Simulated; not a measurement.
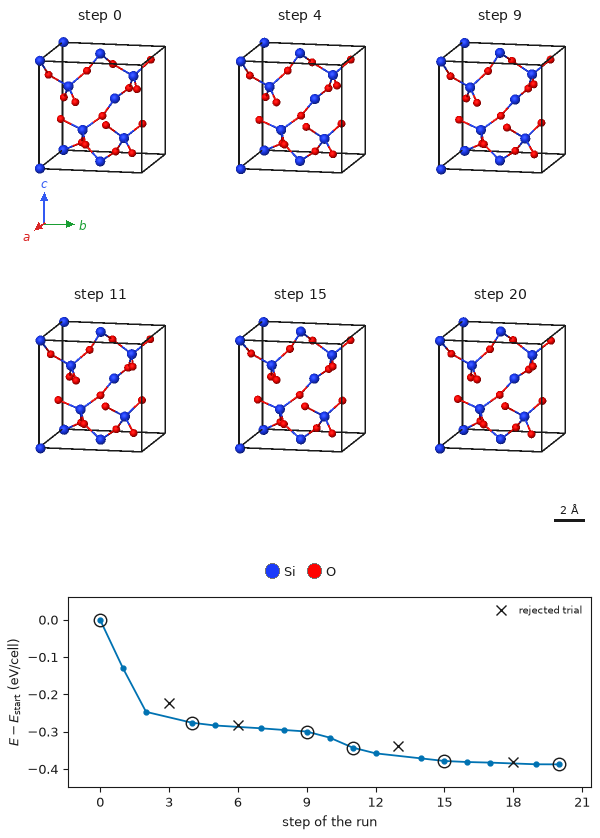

Frames of a relaxation of a defect cell of composition Si7O16 (cell charge −1), marked on the history of the run. The picture is a ball-and-stick view of the cell of the calculation, seen slightly off an axis.

Theory: DFT PBEsol, scalar-relativistic, plane waves, PAW. (plane-wave cutoff 420 eV; k-point mesh 2 × 2 × 2; occupations gaussian; smearing width 0.02 eV; mesh shifted by (0.5, 0.5, 0.5); collinear spin; atoms relaxed in a fixed cell; force threshold 0.03 eV/Å; at most 40 steps)

What happens along the run?

The largest move is that of an O atom, 0.49 Å roughly along +b. By element the largest moves are O 0.49 Å, Si 0.22 Å. The cell stays as it was. Among the contacts that change: O–Si 1.672 → 1.623 Å, O–Si 1.676 → 1.649 Å, O–Si 1.612 → 1.633 Å, O–Si 1.629 → 1.649 Å. Among the angles between lasting bonds that change: Si–O–Si 144.0° → 134.3°, Si–O–Si 155.0° → 162.7°, Si–O–Si 158.7° → 165.6°. Over 16 accepted moves (20 points after the start) the energy falls by 0.387 eV per cell of the calculation. The largest force component goes from 1.6 to 0.027 eV/Å. The line search rejected the trial steps at points 3, 6, 13, 18 of the run, counted from 0. From step 0 to 4: an O atom moves most (0.25 Å), energy −0.276 eV per cell of the calculation. From step 4 to 9: an O atom moves most (0.23 Å), energy −23.6 meV per cell of the calculation. From step 9 to 11: an O atom moves most (0.27 Å), energy −43.0 meV per cell of the calculation. From step 11 to 15: an O atom moves most (0.12 Å), energy −36.0 meV per cell of the calculation. From step 15 to 20: an O atom moves most (0.08 Å), energy −9.0 meV per cell of the calculation.

| step | E − E(0), meV/atom | largest force component, eV/Å | note |
| --- | --- | --- | --- |
| 0 | 0.00 | 1.6166 |  |
| 1 | -5.66 | 1.1565 |  |
| 2 | -10.72 | 0.1722 |  |
| 3 | -9.74 | 0.6265 | rejected |
| 4 | -11.99 | 0.0876 |  |
| 5 | -12.31 | 0.1470 |  |
| 6 | -12.19 | 0.2047 | rejected |
| 7 | -12.63 | 0.1034 |  |
| 8 | -12.83 | 0.1175 |  |
| 9 | -13.01 | 0.1045 |  |
| 10 | -13.72 | 0.3776 |  |
| 11 | -14.88 | 0.3344 |  |
| 12 | -15.55 | 0.1595 |  |
| 13 | -14.70 | 0.4320 | rejected |
| 14 | -16.15 | 0.0907 |  |
| 15 | -16.44 | 0.1259 |  |
| 16 | -16.56 | 0.1556 |  |
| 17 | -16.63 | 0.1901 |  |
| 18 | -16.55 | 0.4495 | rejected |
| 19 | -16.83 | 0.0393 |  |
| 20 | -16.84 | 0.0274 |  |

Limits of the set-up: the periodic images lie only 7.0 Å apart, so the values are limited by the cell's size; the cell is charged, on a uniform background, and energies carry no finite-size correction.

The PBEsol relaxation behind this (23 atoms in its input) took 2.4 min (wall time) on 8 threads of Arm Neoverse V1, with a peak memory of 1.4 GiB. The command was `dft run input.yaml --threads 8 --pin off --max-ram 16384MiB --backend cpu --events-out ev --progress --plain --runs-dir out`. The host was shared with other jobs. The program was a development build.
